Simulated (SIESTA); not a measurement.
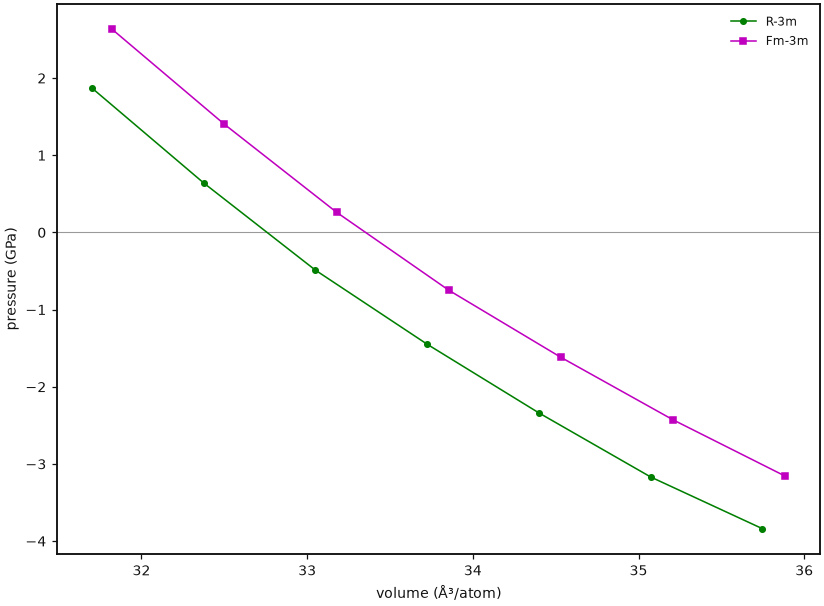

Computed with SIESTA 5.4.2: DFT in numerical atomic orbitals with pseudopotentials, no spin polarisation; energies at scaled volumes of the given cell, shape and fractions fixed, counted from the fit's minimum, third-order Birch-Murnaghan fit. Level: PBEsol.

- k mesh: 7×7×7
- occupations: Fermi–Dirac
- smearing width: 0.05 eV
- potentials: PseudoDojo 0.4 standard, converted to PSML, two zetas on semicore shells

**Figure.** Pressure against volume, with one curve for each structure, for BiTe.

The fitted equilibrium volumes, smallest first, are R-3m 32.749, Fm-3m 33.281 Å³/atom. The fitted bulk moduli, smallest first, are Fm-3m 52.2, R-3m 53.2 GPa. For R-3m, the pressure falls from 1.87 GPa at volume 31.70 Å³/atom to −3.84 GPa at 35.75 Å³/atom, and changes sign near 32.76 Å³/atom. For Fm-3m, the pressure falls from 2.63 GPa at volume 31.82 Å³/atom to −3.16 GPa at 35.89 Å³/atom, and changes sign near 33.35 Å³/atom.

Keep in mind: mulliken charges of long orbitals; spin-orbit coupling left out, heavy elements; shape and atomic fractions are frozen while scaling, which makes layered, chain and framework solids too stiff.

Of two timed runs behind this (PBEsol equation of state; inputs of 2 atoms), the shorter took 3.1 min of wall time and the longer 3.2 min, on one thread of Arm Neoverse V1. The hosts were shared, so the times are rough.
